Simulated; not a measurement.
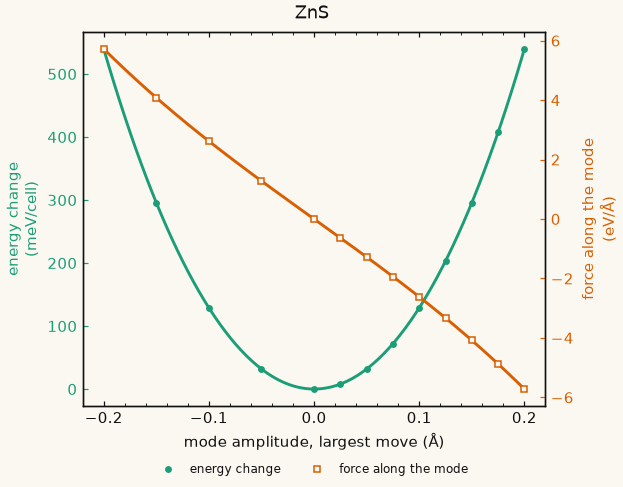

Method: a normal mode of the cell frozen into a crystal at growing amplitude, by plane-wave density functional theory with PAW datasets, free energies less that of the undisturbed cell; scalar-relativistic. Level: r2SCAN, no spin polarisation.

```
       setting                   value
   wave cutoff                  500 eV
        k mesh                   6×6×2
   occupations                Gaussian
smearing width                 0.05 eV
       k shift  (0, 0, 0) (mesh steps)
         start                 relaxed
```

The given structure:
```xyz
8
Lattice="3.8067 0.0000 0.0000 -1.9034 3.2967 0.0000 0.0000 0.0000 12.4915" Properties=species:S:1:pos:R:3 pbc="T T T"
Zn    0.0000    2.1978    0.0337
Zn    0.0000    2.1978    6.2794
Zn    1.9034    1.0989    3.1565
Zn    1.9034    1.0989    9.4023
S     0.0000    2.1978    2.3710
S     0.0000    2.1978    8.6167
S     1.9034    1.0989    5.4938
S     1.9034    1.0989   11.7396
```

Displacement pattern for amplitude 1 (x, y, z for each atom, in the order of the cell):
```csv
atom,x,y,z
Zn1,-0.02,0.00,0.00
Zn2,0.02,0.00,0.00
Zn3,-0.44,0.00,0.00
Zn4,0.44,0.00,0.00
S5,1.00,0.00,0.00
S6,-1.00,0.00,0.00
S7,0.00,0.00,0.00
S8,0.00,0.00,0.00
```

Energy change and force along the mode against mode amplitude for ZnS, space group P6_3mc (No. 186).

The points at mode amplitude −0.15, −0.05, 0.1 and 0.2 follow from computed ones by symmetry.

The energy rises on both sides of the starting structure, which is therefore the lowest of these points. The energy change is 539.8 meV/cell at mode amplitude −0.200 Å and 539.8 meV/cell at 0.200 Å; the lowest computed point is at mode amplitude 0.000 Å (0.0 meV/cell). The force along the mode falls from 5.7 eV/Å at mode amplitude −0.200 Å to −5.7 eV/Å at 0.200 Å, and changes sign near 0.000 Å. The harmonic force constant k (E = k x²/2 near the start) is 25.4 eV/Å². The phonon wavenumber is 278 cm⁻¹.

Time and hardware: 9 of the runs behind this (r2SCAN single point; inputs of 8 atoms) took 13 to 25 s of wall time each (median 20 s), on 2 threads of Arm Neoverse V2. Launch command: `dft run input.yaml --threads 2 --pin off --max-ram 5120MiB --backend cpu --events-out ev --progress --plain --runs-dir out`. The hosts were shared with other jobs. The program was a development build.
